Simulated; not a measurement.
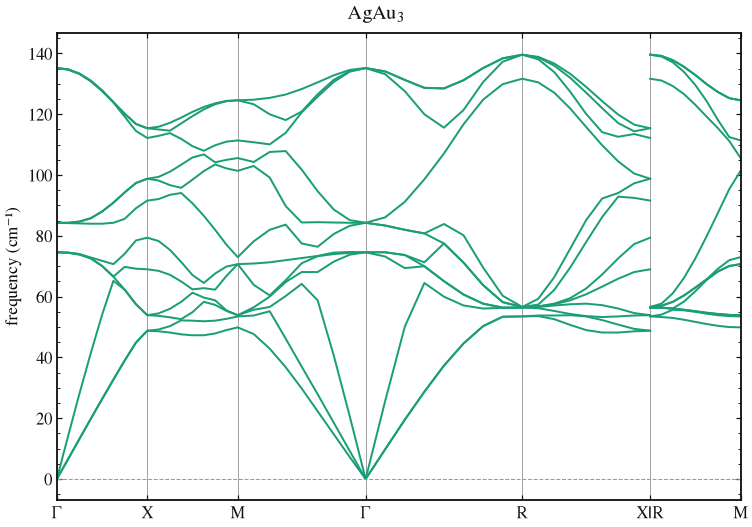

The figure shows the phonon dispersion along Γ–X–M–Γ–R–X|R–M for AgAu₃, space group Pm-3m (No. 221). Imaginary frequencies are drawn as negative.

Cell as given: a = 4.179 Å, b = 4.179 Å, c = 4.179 Å, α = 90.00°, β = 90.00°, γ = 90.00°; 4 atoms.

How it was computed, with an electronic-structure code: harmonic phonon frequencies at points of high symmetry, interpolated from the force constants of a q mesh with the long-range term in polar insulators, imaginary frequencies are negative; plane waves with PAW datasets, Γ-centred k mesh. Level: PBE, no spin polarisation.

```tsv
setting	value
wave cutoff	420 eV
k mesh	10×10×10
occupations	Fermi–Dirac
smearing width	0.15 eV
volume relative to the relaxed cell	1.02
phonon method	linear response
q mesh	2×2×2
```

This calculation gives: highest frequency on the path 139.6 cm⁻¹ and lowest frequency at R 53.5 cm⁻¹.

Now the cell is compressed by 3.9 % in volume, to 17.54 Å³/atom. What happens?

The highest frequency on the path rises from 139.6 to 157.0 cm⁻¹ (+12 %) and the lowest frequency at R rises from 53.5 to 60.1 cm⁻¹ (+12 %). The shift of the highest frequency on the path amounts to a Grüneisen parameter of 2.94.

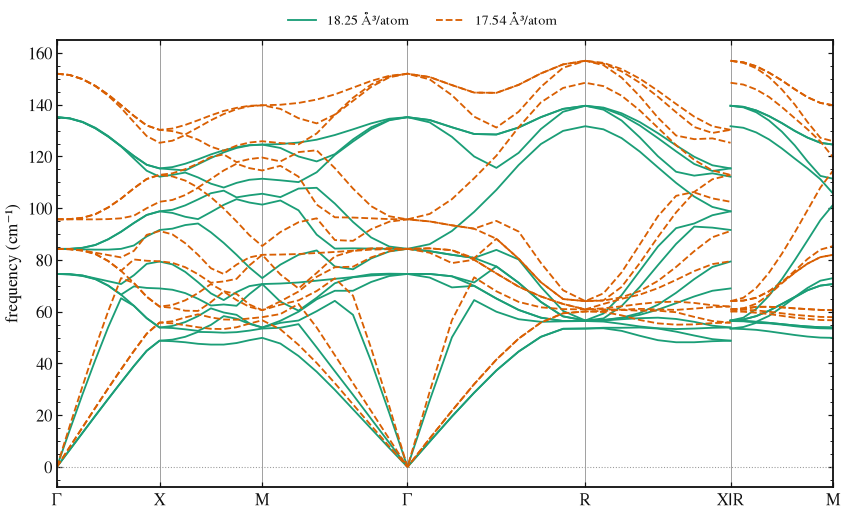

The two results together.

For both, limits of the calculation: metal sensitive to the k mesh.

Cost: of two timed runs behind this (PBE phonon), the shorter took 11 min of wall time and the longer 12 min, on 2 threads of Arm Neoverse V1. Launch command: `dft run input.yaml --threads 2 --pin off --max-ram 6144MiB --backend cpu --events-out ev --progress --plain --runs-dir out`. The hosts were shared with other jobs. The program was a development build.
